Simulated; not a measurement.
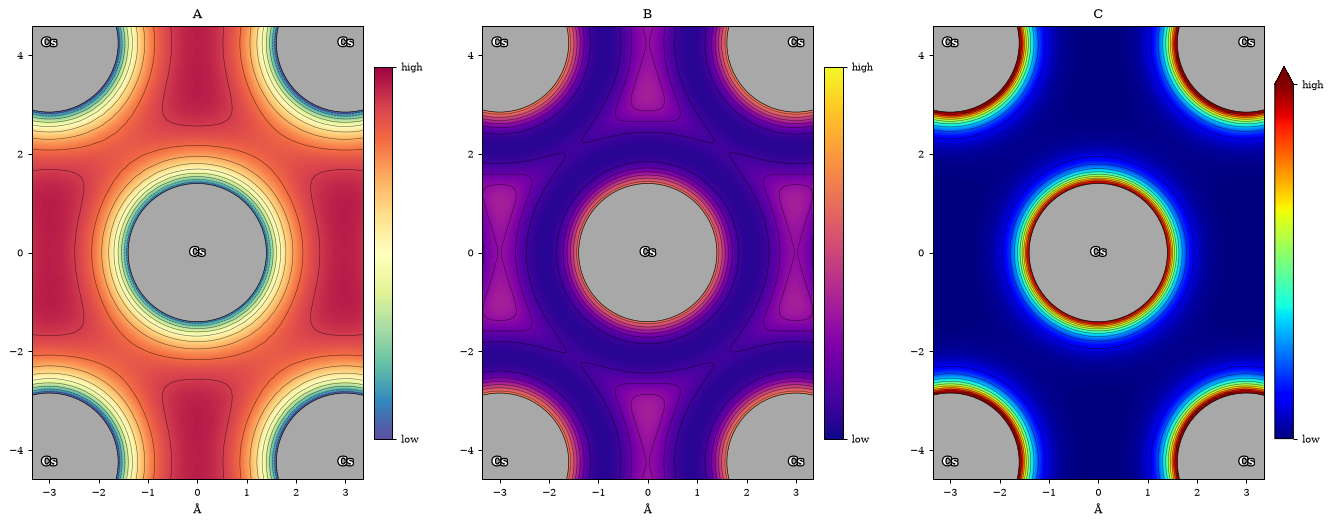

Cs: 3 fields on the (011̄) plane of the conventional cell, with unlabelled colour scales. Grey discs cover the atomic cores.

Space group Im-3m; computed without spin polarisation.

Level of theory: DFT PBEsol, scalar-relativistic, plane waves, PAW.

### The panels show electron localisation function, electrostatic potential energy of an electron and valence pseudo-density in some order. Assign them.

Panel A: electrostatic potential energy of an electron (low next to the atoms, rising into the space between them). Panel B: electron localisation function. Panel C: valence pseudo-density. From the grid: Cs–Cs (5.20 Å): ρ is about 0.01 e/Å³ halfway; the ELF is about 0.10 at the midpoint; no localised pair shows between them.

Cost: the PBEsol cell relaxation behind this took 6.3 s of wall time on one thread of Intel Xeon Platinum 8259CL (Skylake/Cascade Lake), with a peak memory of 0.45 GiB. The host was shared, so the time is rough. The program was a development build.
